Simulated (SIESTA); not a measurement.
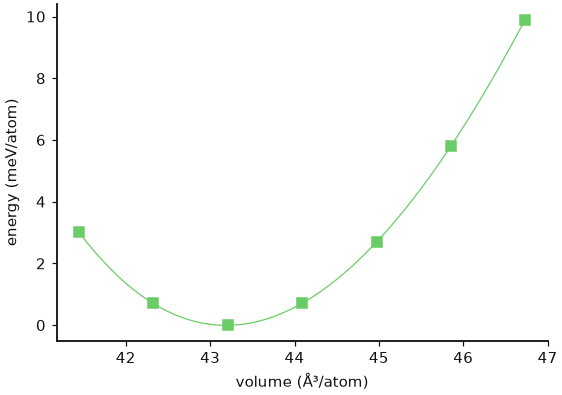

The figure shows the energy against volume for KI, space group Fm-3m (No. 225).

Starting cell:
```
CELL_PARAMETERS angstrom
0.00000 3.53277 3.53277
3.53277 0.00000 3.53277
3.53277 3.53277 0.00000
ATOMIC_POSITIONS crystal
I 0.50000 0.50000 0.50000
K 0.00000 0.00000 0.00000
```

How it was computed, with SIESTA 5.4.2: DFT in numerical atomic orbitals with pseudopotentials, no spin polarisation; energies at scaled volumes of the given cell, shape and fractions fixed, counted from the fit's minimum, third-order Birch-Murnaghan fit. Level: PBEsol.

```csv
setting,value
k mesh,7×7×7
occupations,Fermi–Dirac
smearing width,0.05 eV
potentials,"PseudoDojo 0.4 standard, converted to PSML, two zetas on semicore shells"
program settings,"basis DZP, mesh cutoff 800 Ry"
```

This calculation gives: equilibrium volume 43.19 Å³/atom and bulk modulus 12.7 GPa.

Now I is replaced by Br on all its sites, which gives KBr in the same structure. What happens?

The equilibrium volume falls from 43.19 to 35.21 Å³/atom (−18 %) and the bulk modulus rises from 12.7 to 15.4 GPa (+21 %).

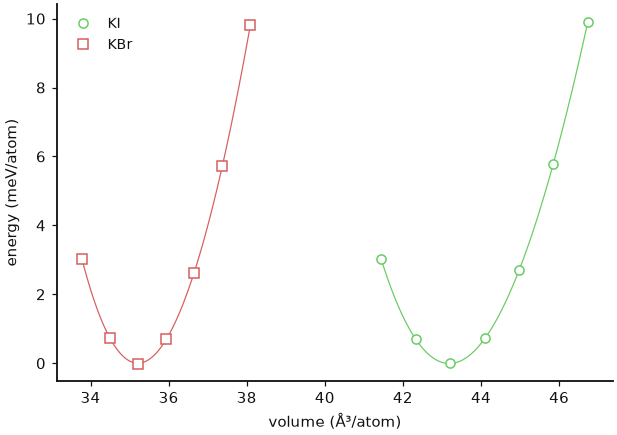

The two results together.

For both, limits of the calculation: mulliken charges mean little with such far-reaching orbitals.

V0 and the bulk modulus come from third-order Birch–Murnaghan fits.

Run times: of two timed runs behind this (PBEsol equation of state; inputs of 2 atoms), the shorter took 3.2 min of wall time and the longer 3.5 min, on one thread of Arm Neoverse V1. The hosts were shared with other jobs.
